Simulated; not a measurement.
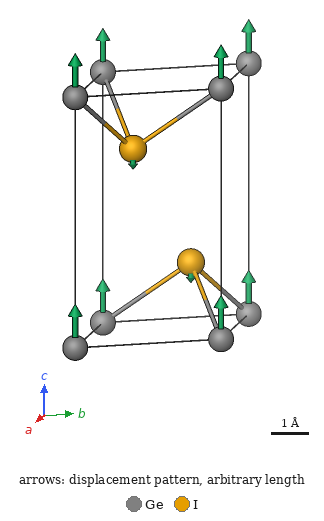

One vibrational mode of a crystal of GeI2 at the zone centre. Displacements are drawn as green arrows; their common scale and sign are arbitrary. A ball-and-stick model of the cell of the calculation, seen slightly off an axis.

Method: DFT PBEsol, scalar-relativistic, plane waves, PAW. (plane-wave cutoff 420 eV; k-point mesh 6 × 6 × 4; occupations gaussian; smearing width 0.05 eV; no spin polarisation)

Frequencies are those without the non-analytic (LO–TO) term.

Q: Give the symmetry, activity and frequency of this mode.

A: This is the A₂u mode at 5.28 THz, the highest optical level, infrared-active by symmetry. The Ge sublattice moves against the I sublattice, along c; the kinetic energy is shared as Ge 78 %, I 22 %.

Timing: the PBEsol phonon run behind this took 17 s on 2 threads of Arm Neoverse V2, with a peak memory of 0.43 GiB. The host was shared, and the program was a development build.
